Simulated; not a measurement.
# Run report: Hf₄S₈F (charge −1), single-point calculation

- system: Hf₄S₈F (defect cell, 13 atoms in the cell, total charge −1)
- method: DFT PBE+D3(BJ), scalar-relativistic, plane waves, PAW, PAW set soft_1, no spin polarisation

The structure derives from a Materials Project entry. Figures and captions count atoms from 1; the log counts them from 0 in places.

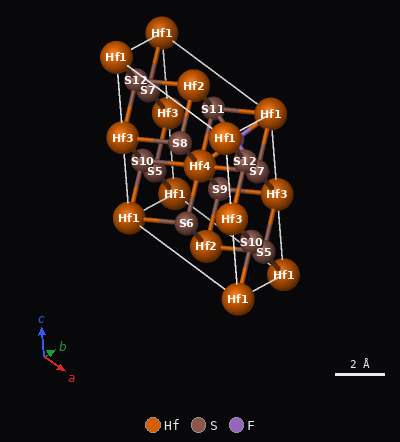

The structure (ball-and-stick view of the cell of the calculation, seen slightly off an axis; atoms are numbered from 1 in the order of the input). Near neighbours in the crystal (not all of them lie inside the picture): Hf has 1 F at 1.80 Å and 6 S at 2.54 Å; Hf has 6 S at 2.54 Å; S has 3 Hf at 2.54 Å; S has 1 F at 1.79 Å and 3 Hf at 2.54 Å; F has 2 Hf at 1.80 Å and 2 S at 1.79 Å.

The input
```yaml
crystal:
  lattice:
    - [-3.606456509, 0.0, -5.7711732071]
    - [-3.606456509, 0.0, 5.7711732071]
    - [3.606456509, 6.2465659089, 0.0]
  atoms:
    - { symbol: Hf, position: [1.0, 0.0, 0.0] }
    - { symbol: Hf, position: [0.5, 0.5, 0.0] }
    - { symbol: Hf, position: [1.0, 0.0, 0.5] }
    - { symbol: Hf, position: [0.5, 0.5, 0.5] }
    - { symbol: S, position: [0.9594927159, 0.7071739508, 0.1666666667] }
    - { symbol: S, position: [0.4594927159, 0.2071739508, 0.1666666667] }
    - { symbol: S, position: [0.9594927159, 0.7071739508, 0.6666666667] }
    - { symbol: S, position: [0.4594927159, 0.2071739508, 0.6666666667] }
    - { symbol: S, position: [0.5405072841, 0.7928260492, 0.3333333333] }
    - { symbol: S, position: [0.0405072841, 0.2928260492, 0.3333333333] }
    - { symbol: S, position: [0.5405072841, 0.7928260492, 0.8333333333] }
    - { symbol: S, position: [0.0405072841, 0.2928260492, 0.8333333333] }
    - { symbol: F, position: [0.75, -0.25, -0.25] }
total_charge: -1
basis:
  ecutwfc: 420
kpoints:
  mp_grid: { grid: [4, 4, 4] }
hamiltonian:
  xc: pbe
  pseudopotentials: { kind: paw, paw: { folder: soft_1 } }
  dispersion: d3bj
scf:
  occupations: { method: gaussian, width: 0.05 }
output:
  forces: true
  stress: true
  eigenvalues: true
  write_density: true
  write_potential: true
  elf: true
  volumetric_format: npy
```

Hardware: 4 threads of Arm Neoverse V1, 24 GiB of memory available, shared host.

Run as:
```bash
dft run input.yaml --threads 4 --pin off --max-ram 8192MiB --backend cpu --events-out ev --progress --plain --runs-dir out
```

Output
```
Engine: dft, aarch64-unknown-linux-gnu
Pseudopotentials: kind: paw
Pseudopotential: Hf, paw, valence charge 26, recommended cutoff 420 eV (normal), [file]
Pseudopotential: S, paw, valence charge 6, recommended cutoff 420 eV (normal), [file]
Pseudopotential: F, paw, valence charge 7, recommended cutoff 420 eV (normal), [file]
Functional definition: PBE
  parameter kappa = 0.804
  parameter beta = 0.06672455060314922
  exchange = pbe_x(kappa = kappa, mu = beta*pi^2/3)
  correlation = pbe_c(beta = beta)
Crystal: 13 atoms, lattice volume = 260.026 Å³
Basis set: ecut = 420 eV, 5055 PW (Γ), exchange–correlation on 96×96×100 points (8 copies of the dense FFT grid, shifted against one another)
Bands: 96, of which v1, the nominal top of the filled ones, is band 80 counted from 1 (79 counted from 0)
Symmetry: 2 space group operations
Space group: P-1 (ITA 2), of the structure as read, at distance tolerance 6.4e-5 Å
k-points: 36 of 64
Non-local potential: Hf, projectors of the file, l = 0: 3, l = 1: 2, l = 2: 2, l = 3: 3
Non-local potential: S, projectors of the file, l = 0: 2, l = 1: 2, l = 2: 1
Non-local potential: F, projectors of the file, l = 0: 2, l = 1: 2, l = 2: 1
PAW form: soft (Blöchl's): semilocal exchange-correlation on the pseudo side does not see the compensation charge
PAW one-centre angular grid: Hf, 590 points (default); XC on 64 Gauss nodes
PAW one-centre angular grid: S, 110 points (default); XC on 64 Gauss nodes
PAW one-centre angular grid: F, 110 points (default); XC on 64 Gauss nodes
Initial density: superposition of atomic densities (chi_scale 0.1, normalization cell, long waves kept (reshape's long-wave potential 0.10 eV rms))
Initial wavefunctions: pseudopotential atomic-orbital guess
Functional: x = pbe(κ = 0.804, μ = 0.2195149727645171), c = pbe(β = 0.06672455060314922)
SCF iter   1: F=—  HF=-70946.042178 eV  |F-HF|=—  |Δ(HF+E_count)|=         —  Δρ=2.09e-1  dr2=2.07e2  ethr=3.10e-3  ⟨swp⟩=7.8  Hψ=14423  notcnv=0  defer=40
preconditioner: auto → LDOS  [metal: Δε(μ)=0.012 eV  Ē_g=12.217 eV  σ=0.050 eV  W_gap=0.14  n_scr=70 (ndim 8)  ℏωp=26.1 eV  f_vac=0.020  D(μ)=8.03/eV (n_scr^D=58)  β→1.0]
SCF iter   2: F=—  HF=-70923.564737 eV  |F-HF|=—  |Δ(HF+E_count)|=    2.25e1  Δρ=1.32e-1  dr2=3.02e1  ethr=3.10e-3  ⟨swp⟩=5.1  Hψ=12365  notcnv=0  defer=299
preconditioner: auto → Resta (q_TF=auto, 2.516 Å⁻¹)  ε∞=5.6  [insulator: Δε(μ)=0.094 eV  Ē_g=12.066 eV  σ=0.050 eV  W_gap=0.81  n_scr=70 (ndim 8)  ℏωp=25.8 eV  f_vac=0.057  D(μ)=0.88/eV (n_scr^D=0)  ε∞_Penn≈5.6  β→0.5]
SCF iter   3: F=—  HF=-70917.087115 eV  |F-HF|=—  |Δ(HF+E_count)|=    6.48e0  Δρ=4.60e-2  dr2=2.79e0  ethr=3.10e-3  ⟨swp⟩=4.5  Hψ=7498  notcnv=0  defer=340
SCF iter   4: F=—  HF=-70916.658940 eV  |F-HF|=—  |Δ(HF+E_count)|=   4.28e-1  Δρ=1.05e-2  dr2=5.29e-1  ethr=1.75e-3  ⟨swp⟩=3.5  Hψ=7259  notcnv=0  defer=322
SCF iter   5: F=—  HF=-70916.561975 eV  |F-HF|=—  |Δ(HF+E_count)|=   9.70e-2  Δρ=4.98e-3  dr2=7.45e-2  ethr=3.30e-4  ⟨swp⟩=3.8  Hψ=5895  notcnv=0  defer=323
SCF iter   6: F=—  HF=-70916.541684 eV  |F-HF|=—  |Δ(HF+E_count)|=   2.03e-2  Δρ=2.48e-3  dr2=1.34e-2  ethr=4.66e-5  ⟨swp⟩=2.8  Hψ=6174  notcnv=0  defer=312
SCF iter   7: F=—  HF=-70916.542061 eV  |F-HF|=—  |Δ(HF+E_count)|=   3.77e-4  Δρ=1.69e-3  dr2=1.01e-2  ethr=8.40e-6  ⟨swp⟩=2.1  Hψ=5911  notcnv=0  defer=311
SCF iter   8: F=—  HF=-70916.541006 eV  |F-HF|=—  |Δ(HF+E_count)|=   1.06e-3  Δρ=4.49e-4  dr2=4.93e-4  ethr=6.34e-6  ⟨swp⟩=2.0  Hψ=4876  notcnv=0  defer=311
SCF iter   9: F=—  HF=-70916.541171 eV  |F-HF|=—  |Δ(HF+E_count)|=   1.65e-4  Δρ=1.61e-4  dr2=8.03e-5  ethr=3.08e-7  ⟨swp⟩=2.0  Hψ=5595  notcnv=0  defer=311
SCF iter  10: F=—  HF=-70916.541033 eV  |F-HF|=—  |Δ(HF+E_count)|=   1.38e-4  Δρ=4.28e-5  dr2=5.62e-6  ethr=5.02e-8  ⟨swp⟩=2.0  Hψ=5392  notcnv=0  defer=311
SCF iter  11: F=—  HF=-70916.541035 eV  |F-HF|=—  |Δ(HF+E_count)|=   2.31e-6  Δρ=2.89e-5  dr2=2.35e-6  ethr=3.51e-9  ⟨swp⟩=2.1  Hψ=6064  notcnv=0  defer=311
SCF iter  12: F=—  HF=-70916.541035 eV  |F-HF|=—  |Δ(HF+E_count)|=   3.58e-7  Δρ=8.84e-6  dr2=1.96e-7  ethr=1.47e-9  ⟨swp⟩=2.0  Hψ=5939  notcnv=0  defer=311
SCF iter  13: F=-70916.541035 eV  HF=-70916.541035 eV  |F-HF|=2.05e-9  |Δ(HF+E_count)|=   2.14e-7  Δρ=2.69e-6  dr2=2.54e-8  ethr=6.25e-11  ⟨swp⟩=20.0  Hψ=33528  notcnv=0
SCF 1 converged in 13 iterations: F = -70916.541035 eV  dr2 = 2.54e-8
  greatest PAW one-centre occupation: 0.999 electrons in one spin orbital (limit 2), on the Hf atom at site 3 (counted from 0), in its partial waves of l = 0
```

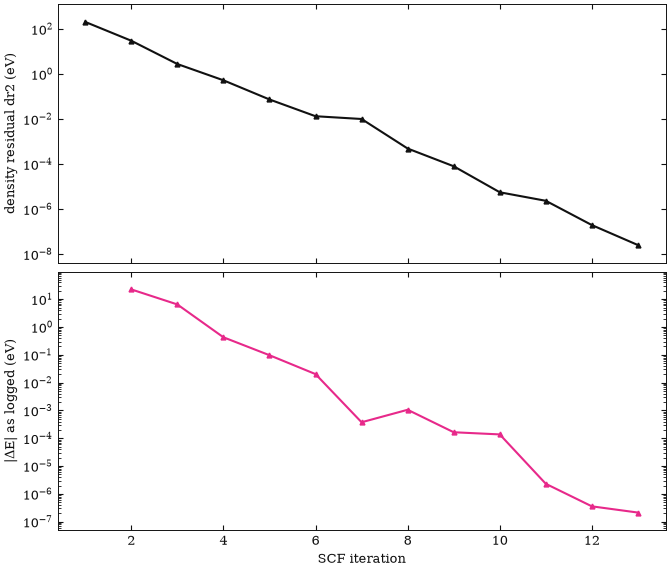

Convergence of the self-consistent field: density residual dr2 and size of the energy change against the SCF iteration. The residual falls at every step.

```
SCF converged after 13 iterations
Free energy (F): -70916.541035 eV
Harris-Foulkes:  -70916.541035 eV  (|F-HF|=2.05e-9)
Internal energy: -70916.528644 eV  (E = F + TS)
E sigma→0 (E₀):  -70916.534839 eV
Entropy (-TS):   -0.012391 eV (-0.953 meV/atom)
Fermi energy:    10.722034 eV
--- Per-component energies (eV) ---
  E_band       = -823.504386
  E_kinetic    = 2716.870858
  E_local      = -39030.879733  (includes V_loc(G=0)·N_el)
  E_nonlocal   = 616.589146
  E_hartree    = 18540.925377
  E_xc         = -1871.512321
  E_vxc        = -1802.369121  (∫ρ·V_xc dr)
  E_paw        = -35874.162018  (= ΣΔE_a)
  E_vpaw       = -405.564010  (= ΣTr[D̂ρ^β])
  E_aug_tail   = 0.000919  (compensation charges beyond the density's cutoff)
  E_ewald      = -16010.107716
  E_disp       = -4.253156  (pairwise vdW)
  E_smearing   = -0.012391  (= −TS)
  E_closure    = -0.000000  (closes the sum)
  E_deformation_potential = -16.249523  (in the stress; not in F)
  Σ components = -70916.541035   (vs F -70916.541035, Δ=0.00e0)
--- Forces (eV/Å), atoms counted from 1 ---
  atom   1  Hf    -4.67263121     8.08857009    -0.01527473
  atom   2  Hf     0.22782466     0.12934854     0.53050336
  atom   3  Hf    -0.22782466    -0.12934854    -0.53050336
  atom   4  Hf     4.67263121    -8.08857009     0.01527473
  atom   5  S      0.00353201    -0.17817962    -0.13958376
  atom   6  S      0.14739075     0.03553148    -0.20010802
  atom   7  S     -5.63183648    -3.09582052    -7.91996848
  atom   8  S     -0.15208300     0.08732941    -0.16223981
  atom   9  S     -0.00353201     0.17817962     0.13958376
  atom  10  S     -0.14739075    -0.03553148     0.20010802
  atom  11  S      5.63183648     3.09582052     7.91996848
  atom  12  S      0.15208300    -0.08732941     0.16223981
  atom  13  F      0.00000000     0.00000000     0.00000000
  max |Σ_I F_I| component: 7.22e-16 eV/Å
--- Stress (GPa, compression-positive) ---
        9.613522      -5.076228       9.982426
       -5.076228      15.328399       5.794910
        9.982426       5.794910      14.261287
  P = ⅓ Tr σ = 13.0677 GPa (130.677 kbar)
--- Band table (eV; the first three rows and the last of 36) ---
  k-point 0: bands = ["-52.6564", "-52.6466", "-52.3567", "-52.3531", "-24.1859", "-22.0405", "-21.3558", "-21.3146", "-21.2702", "-21.2219", "-21.1177", "-21.0311", "-21.0207", "-21.0007", "-20.9794", "-20.9689", "-17.9480", "-6.4674", "-3.7777", "-3.2206", "-2.7720", "-2.7088", "-2.6704", "-2.6305", "-2.6176", "-2.6053", "-2.5768", "-2.4870", "-2.4788", "-2.4737", "-2.4673", "-2.4670", "-2.4407", "-2.4372", "-2.4088", "-2.3924", "-2.3727", "-2.3221", "-2.2951", "-2.2915", "-2.2863", "-2.2800", "-2.2777", "-2.2706", "-2.2666", "-2.2652", "-2.2597", "-2.2569", "-2.2492", "-2.0148", "-1.9219", "-1.8866", "-1.7245", "-1.1895", "-1.1203", "0.8338", "4.2024", "4.3522", "4.6931", "4.8902", "5.5995", "5.8585", "6.1105", "6.4300", "6.5620", "6.5826", "6.7107", "6.7749", "7.0044", "7.0138", "7.5278", "7.6021", "7.9634", "8.2029", "8.2271", "8.6916", "8.8201", "9.1624", "9.2576", "10.3476", "10.7247", "10.7287", "11.0176", "11.5992", "11.6817", "12.2106", "13.1885", "13.5096", "13.5745", "13.6270", "13.8706", "14.4289", "14.4927", "14.7841", "15.0008", "15.0192"]
  k-point 1: bands = ["-52.6556", "-52.6474", "-52.3561", "-52.3536", "-24.1725", "-22.0718", "-21.3430", "-21.3089", "-21.2652", "-21.2267", "-21.1073", "-21.0336", "-21.0271", "-21.0206", "-20.9797", "-20.9716", "-17.9187", "-6.4621", "-3.6854", "-3.2609", "-2.8170", "-2.7664", "-2.6644", "-2.6426", "-2.6179", "-2.5980", "-2.5783", "-2.4815", "-2.4749", "-2.4691", "-2.4676", "-2.4602", "-2.4401", "-2.4373", "-2.3983", "-2.3762", "-2.3643", "-2.3248", "-2.2937", "-2.2896", "-2.2842", "-2.2787", "-2.2705", "-2.2658", "-2.2613", "-2.2607", "-2.2569", "-2.2393", "-2.2224", "-2.1198", "-1.9953", "-1.9388", "-1.8063", "-1.1150", "-1.1046", "0.8394", "4.4651", "4.6423", "5.0587", "5.1238", "5.4976", "5.8712", "5.9809", "6.2814", "6.4246", "6.5581", "6.7199", "6.7939", "6.9704", "7.2376", "7.4060", "7.6144", "7.7615", "7.9174", "8.0697", "8.1557", "8.5309", "8.7678", "9.0358", "10.5823", "10.8117", "11.1500", "11.2977", "11.5962", "11.9577", "12.6874", "13.0492", "13.1715", "13.3752", "13.4397", "13.7305", "14.2632", "14.5565", "14.6669", "14.7308", "15.0098"]
  k-point 2: bands = ["-52.6546", "-52.6484", "-52.3549", "-52.3549", "-24.1589", "-22.1032", "-21.3257", "-21.3069", "-21.2581", "-21.2338", "-21.0725", "-21.0718", "-21.0321", "-21.0313", "-20.9770", "-20.9769", "-17.8896", "-6.4568", "-3.5933", "-3.1967", "-3.0396", "-2.7673", "-2.6656", "-2.6300", "-2.6133", "-2.6049", "-2.5822", "-2.4839", "-2.4747", "-2.4697", "-2.4672", "-2.4398", "-2.4394", "-2.4245", "-2.3889", "-2.3755", "-2.3634", "-2.3339", "-2.2901", "-2.2900", "-2.2808", "-2.2778", "-2.2665", "-2.2639", "-2.2633", "-2.2575", "-2.2548", "-2.2451", "-2.1576", "-2.1383", "-2.0959", "-2.0053", "-1.8539", "-1.1014", "-1.0754", "0.8447", "4.9671", "5.1580", "5.2095", "5.3334", "5.5637", "5.5725", "6.2730", "6.3495", "6.3816", "6.5292", "6.5980", "6.7768", "6.8166", "6.8567", "6.9542", "7.0453", "7.7584", "7.7939", "7.9119", "8.1357", "8.5382", "8.6054", "8.8282", "10.7309", "10.7820", "11.1754", "11.8200", "12.2444", "12.2844", "12.5283", "12.5467", "12.8349", "13.3181", "13.5200", "13.7187", "14.1390", "14.3904", "14.6910", "14.7991", "14.9001"]
  k-point 35: bands = ["-52.6546", "-52.6484", "-52.3549", "-52.3549", "-24.1589", "-22.1032", "-21.3258", "-21.3069", "-21.2581", "-21.2338", "-21.0725", "-21.0718", "-21.0321", "-21.0314", "-20.9770", "-20.9769", "-17.8895", "-6.4752", "-3.5025", "-2.9519", "-2.8851", "-2.7657", "-2.7641", "-2.7298", "-2.6957", "-2.5856", "-2.5738", "-2.4897", "-2.4741", "-2.4697", "-2.4676", "-2.4405", "-2.4402", "-2.4260", "-2.3999", "-2.3843", "-2.3611", "-2.3598", "-2.2899", "-2.2896", "-2.2808", "-2.2803", "-2.2641", "-2.2638", "-2.2592", "-2.2584", "-2.2381", "-2.2366", "-2.1836", "-2.1486", "-2.1159", "-2.1116", "-1.8820", "-1.0897", "-1.0486", "0.5128", "5.0677", "5.2214", "5.3940", "5.5716", "5.7515", "5.8402", "6.0170", "6.0831", "6.1548", "6.6019", "6.6639", "6.8848", "6.9058", "7.0215", "7.0703", "7.1978", "7.3723", "7.5952", "7.9885", "8.1593", "8.2665", "8.2912", "9.1192", "10.4619", "10.7416", "11.1687", "11.9365", "12.2296", "12.6065", "12.8411", "12.8933", "13.0055", "13.2544", "13.6651", "13.8915", "13.9543", "14.2926", "14.3374", "14.4576", "14.5440"]
```

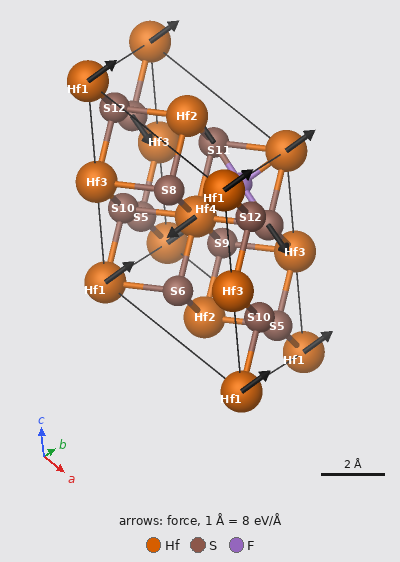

Forces on the atoms as black arrows (ball-and-stick view of the cell of the calculation, seen slightly off an axis; atoms are numbered from 1 in the order of the input); the smallest are left out. The largest act on S7, S11 (10.20 eV/Å); Hf1, Hf4 (9.34 eV/Å). The geometry is not a stationary point of this energy.

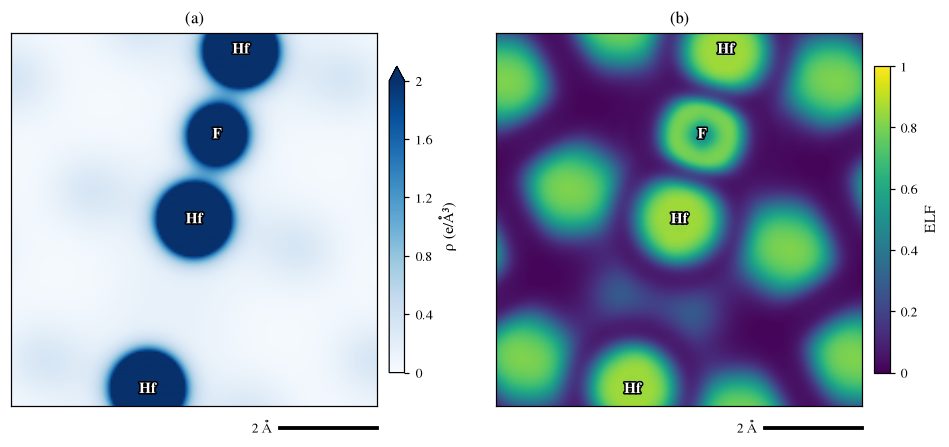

(a) valence pseudo-density; (b) electron localisation function on the (101̄) plane of the calculation cell. Atoms in the plane: Hf and F. Hf–F (1.80 Å): the density is about 1.2 e/Å³ at the midpoint; the ELF peaks at about 0.80 in the valence shell of F, 0.5 Å from its nucleus, and drops to about 0.20 between the two atoms; no shared pair; the contact is polar. Away from the nuclei the density in this plane falls to 0.03 e/Å³ at its lowest. The strong features right at Hf lie inside the PAW spheres (semicore, d or f shells) and say nothing about bonding. In a PAW calculation such maps are meaningful between the atoms, not at the nuclei.

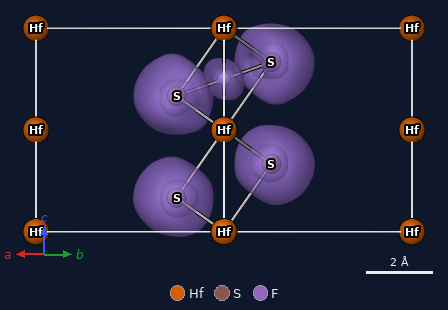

Isosurface of the electron localisation function at 0.7 (purple), seen along [110]. Core shells and regions of very low density are left out. Sticks mark near contacts. The outline is the calculation cell. Profiles from the grid: S–F (1.79 Å): the ELF peaks at about 0.75 between the atoms. Hf–F (1.80 Å): the ELF peaks at about 0.80 in the valence shell of F, 0.5 Å from its nucleus, and drops to about 0.20 between the two atoms; a polar contact without a shared pair, in a metal.

Key numbers

```json
{"quantity": "outcome", "value": "converged"}
{"quantity": "electrons treated", "value": "160"}
{"quantity": "free energy", "value": "−70916.5410 eV"}
{"quantity": "Fermi energy", "value": "10.722 eV"}
{"quantity": "gap on the k-point mesh", "value": "none (metallic)"}
{"quantity": "pressure", "value": "13.07 GPa"}
{"quantity": "largest force (length of the vector)", "value": "10.199 eV/Å"}
{"quantity": "wall time", "value": "35 s (CPU time 2.2 min)"}
{"quantity": "peak memory", "value": "1.2 GiB"}
```

Spin–orbit coupling is left out, which matters for Hf.
